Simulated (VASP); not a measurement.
## A series of single points on NaI

System: NaI (Fm-3m, 2 atoms in the cell).
Method: Kohn-Sham DFT of a periodic cell, PBEsol, VASP PAW PBE potentials, recommended, no spin polarisation (VASP 6.6.1).

The 7 runs differ only in the geometry, by an even scaling of the cell at fixed fractional positions. The structure derives from an entry of the Crystallography Open Database.

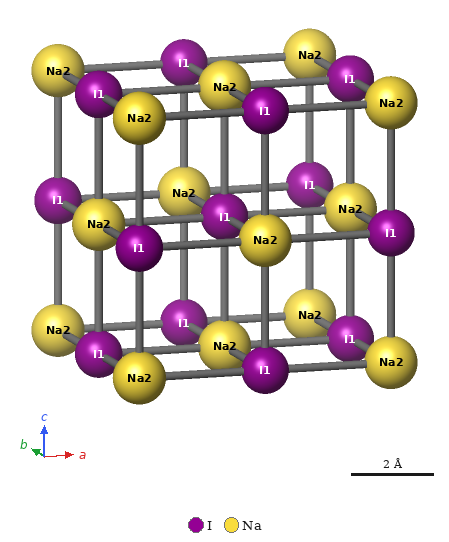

Figure 1. The structure of run 4 (ball-and-stick view of the cell 4 times as large as that of the calculation, set on its symmetry axes, seen slightly off an axis; atoms are numbered from 1 in the order of the input).

**INCAR of run 4**
```
SYSTEM = NaI
PREC = Accurate ; ENCUT = 520
EDIFF = 1E-7 ; ISMEAR = -1
SIGMA = 0.05 ; LREAL = .FALSE.
LASPH = .TRUE. ; NELM = 100
ALGO = Normal ; ISIF = 2
LWAVE = .FALSE. ; LCHARG = .TRUE.
GGA = PS ; LELF = .TRUE.
LVHAR = .TRUE. ; NBANDS = 14
```

**KPOINTS of run 4**
```
Automatic mesh
0
G
  7 7 7
  0 0 0
```

**POSCAR of run 4**
```
NaI
1.0
    0.0000000000      3.2364000000      3.2364000000
    3.2364000000      0.0000000000      3.2364000000
    3.2364000000      3.2364000000      0.0000000000
I Na
1 1
Direct
    0.5000000000      0.5000000000      0.5000000000
    0.0000000000      0.0000000000      0.0000000000
```

Command:
```bash
cat potpaw_PBE.64/I/POTCAR potpaw_PBE.64/Na_pv/POTCAR > POTCAR
mpirun -np 1 vasp_std > vasp.out
```

Run 5 has the same physical settings and fractional positions; its lattice vectors (Å) are:
```
   0.000000    3.257834    3.257834
   3.257834    0.000000    3.257834
   3.257834    3.257834    0.000000
```

**Results, with one run withheld**

```csv
run,volume per atom (Å³),"free energy per atom, from the lowest run given (meV)",pressure (GPa),gap on the mesh (eV)
1,31.865,1.68,0.58,3.67
2,32.543,0.05,0.18,3.61
3,33.221,0.00,−0.17,3.56
4,33.899,1.35,−0.48,3.51
5,34.577,?,?,?
6,35.255,7.66,−1.00,3.41
7,35.933,12.35,−1.22,3.37
```

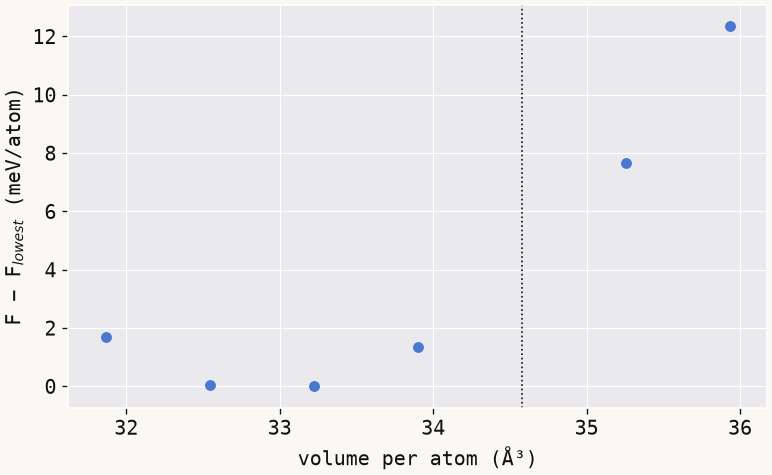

Figure 2. Free energy per atom of the runs given; the dotted line marks run 5.

What should run 5 give?

A cubic polynomial in V^(−2/3) (the Birch–Murnaghan form), fitted to the 6 runs given, misses them by under 0.01 meV per atom. With x = V^(−2/3) − 0.09578 Å⁻², it reads F = 0.90588 − 1321.7 x + 4.0633e+05 x² + 1.5746e+06 x³ (meV per atom). At run 5 it gives 3.95 meV per atom, and the run itself gives 3.96. The slope of the fit gives a pressure −dF/dV of −0.75 GPa there, and the run prints −0.76 GPa. The fit has its minimum at 32.902 Å³ per atom, where V d²F/dV² gives 17 GPa: the bulk modulus at this level, since symmetry fixes the shape and the positions. The gap on the mesh goes, without turning, from 3.67 eV in run 1 to 3.37 eV in run 7; run 5 has 3.46 eV. These are gaps of this functional on this mesh, which can miss the band edges; they aren't the measured gap.

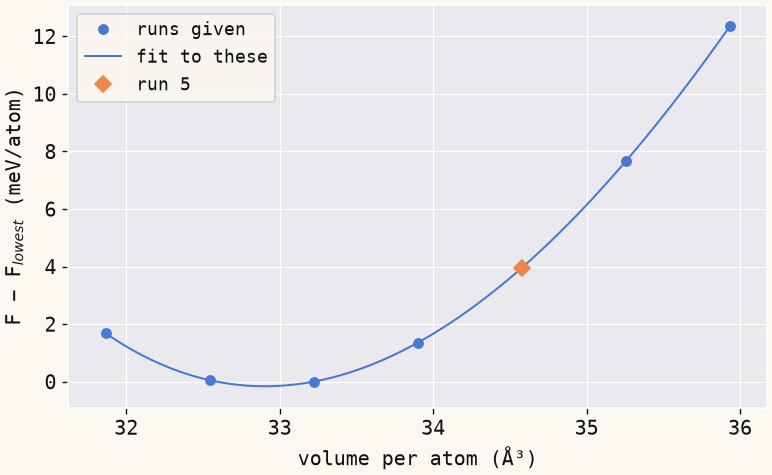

Figure 3. The fit and the withheld run.

**OSZICAR and lines of OUTCAR (run 5)**
```
N       E                     dE             d eps       ncg     rms          rms(c)
DAV:   1     0.815449459656E+02    0.81545E+02   -0.66847E+03   560   0.889E+02
DAV:   2     0.126032468899E+01   -0.80285E+02   -0.74231E+02   608   0.220E+02
DAV:   3    -0.555275928056E+01   -0.68131E+01   -0.67694E+01   722   0.621E+01
DAV:   4    -0.573088678076E+01   -0.17813E+00   -0.17808E+00   730   0.100E+01
DAV:   5    -0.573467742007E+01   -0.37906E-02   -0.37906E-02   768   0.142E+00    0.138E+00
DAV:   6    -0.567137555603E+01    0.63302E-01   -0.71144E-02   698   0.195E+00    0.896E-01
DAV:   7    -0.566055760707E+01    0.10818E-01   -0.55882E-02   692   0.142E+00    0.526E-01
DAV:   8    -0.566165195455E+01   -0.10943E-02   -0.37853E-03   632   0.580E-01    0.974E-02
DAV:   9    -0.566161577639E+01    0.36178E-04   -0.12974E-04   680   0.123E-01    0.248E-02
DAV:  10    -0.566162194657E+01   -0.61702E-05   -0.22192E-05   716   0.503E-02    0.597E-03
DAV:  11    -0.566162241365E+01   -0.46709E-06   -0.28856E-06   752   0.167E-02    0.199E-03
DAV:  12    -0.566162255227E+01   -0.13862E-06   -0.31052E-07   656   0.357E-03    0.627E-04
DAV:  13    -0.566162253721E+01    0.15064E-07   -0.88471E-09   406   0.721E-04
   1 F= -.56616225E+01 E0= -.56616225E+01  d E =-.107848E-09
[... from OUTCAR:]
  free energy    TOTEN  =        -5.66162254 eV
  energy without entropy =       -5.66162254  energy(sigma->0) =       -5.66162254
 E-fermi :   1.6056     XC(G=0):  -7.7642     alpha+bet : -7.6486
  free  energy   TOTEN  =        -5.6616225372 eV
  energy  without entropy=       -5.6616225371  energy(sigma->0) =       -5.66162254
```

Wall time of the runs with 2 atoms in the input: PBEsol equation of state (6 runs), 13 to 14 s each; PBEsol single point, 15 s. They ran on one MPI rank of AMD EPYC 9R45 (Zen 5). The times give a sense of scale, and aren't a controlled comparison. The hosts were shared, so the times are rough.
